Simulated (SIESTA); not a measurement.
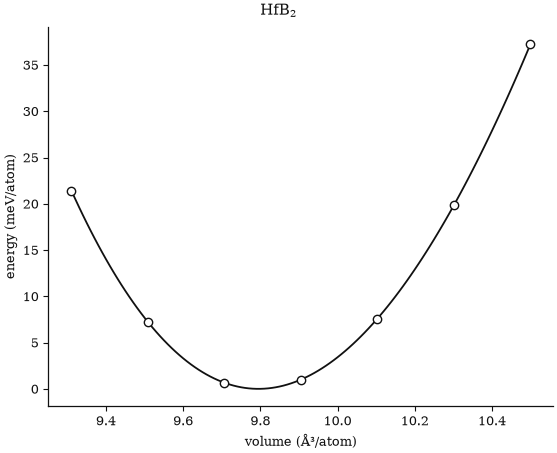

The plot gives the computed energy against volume for HfB₂, space group P6/mmm (No. 191).

Starting cell:
```
Hf B
1.0
     3.14000    0.00000    0.00000
    -1.57000    2.71932    0.00000
     0.00000    0.00000    3.48000
Hf B
1 2
Direct
  0.00000 0.00000 0.00000
  0.66667 0.33333 0.50000
  0.33333 0.66667 0.50000
```

How it was computed, with SIESTA 5.4.2: DFT in numerical atomic orbitals with pseudopotentials, no spin polarisation; energies at scaled volumes of the given cell, shape and fractions fixed, counted from the fit's minimum, third-order Birch-Murnaghan fit. Level: PBEsol.

| setting | value |
| --- | --- |
| k mesh | 10×10×8 |
| occupations | Fermi–Dirac |
| smearing width | 0.05 eV |
| potentials | PseudoDojo 0.4 standard, converted to PSML, two zetas on semicore shells |
| program settings | basis DZP, mesh cutoff 800 Ry |

> Give the fitted equation-of-state parameters.

A third-order Birch–Murnaghan fit gives V0 = 9.79 Å³/atom, B0 = 264 GPa and B′ = 3.9.

Limits of the calculation: mulliken charges mean little with such far-reaching orbitals; short basis over semicore shells; the atomic fractions, and in a volume scan the shape, are frozen while scaling, which makes layered, chain and framework solids too stiff.

Cost: a run of the PBEsol equation of state behind this (3 atoms in its input) needed 35 min (wall time) on one thread of AMD EPYC 7R43 (Zen 3). The host was shared, so the time is rough.
